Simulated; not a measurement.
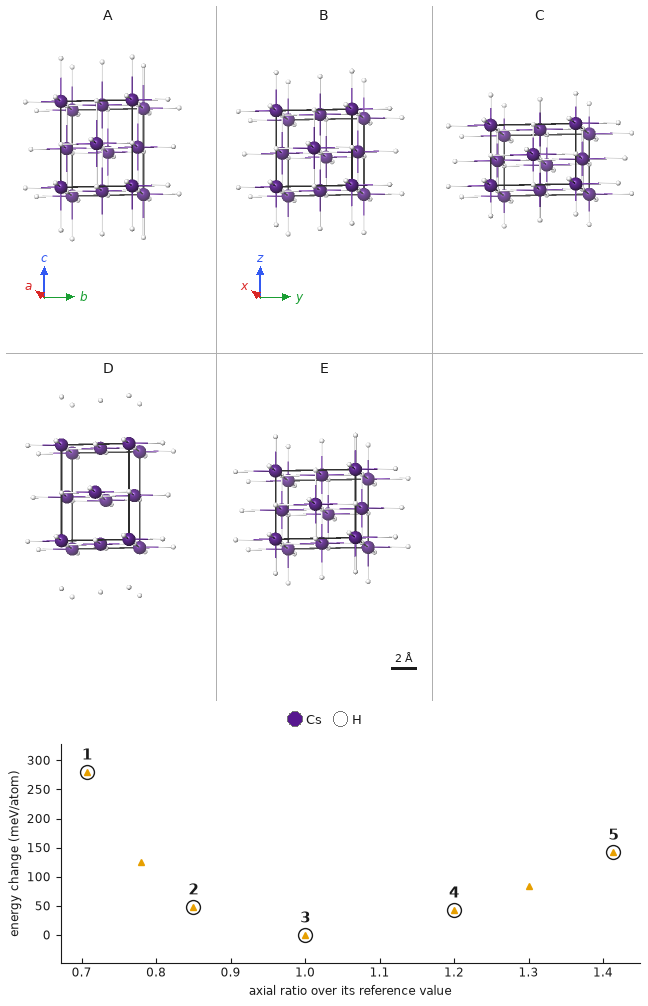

A scan of solid CsH (Fm-3m): the ratio of the cell's length along z to its lengths across, counted as 1 for the reference, is changed at fixed volume (a tetragonal or Bain path), with the atoms kept at their fractional coordinates. x, y and z are the Cartesian axes of the input. The frames are shuffled; the numbered points of the plot belong to them. A ball-and-stick model of the conventional cell (4 times the calculation's cell), seen along the a axis, with a slight tilt. Lengths and directions refer to the drawn axes.

These are results of DFT r2SCAN, scalar-relativistic, plane waves, PAW, not measurements. Set-up: plane-wave cutoff 500 eV; k-point mesh 8 × 8 × 8; occupations gaussian; smearing width 0.05 eV; no spin polarisation. Energies (free energies at the smearing named) are counted from the cell as listed in its source, which wasn't relaxed.

Question: Match the frames to the points.

Answer: Point 1 is frame C (the relative ratio 0.707, 280.0 meV/atom); 2 is frame E (the relative ratio 0.85, 48.3 meV/atom); 3 is frame B (the relative ratio 1.00, 0.0 meV/atom); 4 is frame A (the relative ratio 1.20, 42.9 meV/atom); 5 is frame D (the relative ratio 1.414, 142.2 meV/atom). The lowest computed point lies at the relative ratio 1.00 (0.0 meV/atom). At the ends of the scan the energy is 280.0 meV/atom (0.707) and 142.2 meV/atom (1.414). The distortion takes the space group from Fm-3m to I4/mmm. At the relative ratio 1.414 the cell of the drawing goes a 6.376 → 5.681 Å, b 6.376 → 5.681 Å, c 6.376 → 8.032 Å.

Timing: 7 of the runs behind this (r2SCAN single point; inputs of 2 atoms) needed 4.7 to 6.9 s of wall time each (median 6.7 s), on one thread of Arm Neoverse V1. Launch command: `dft run input.yaml --threads 1 --pin off --max-ram 2560MiB --backend cpu --events-out ev --progress --plain --runs-dir out`. The hosts were shared with other jobs. The program was a development build.
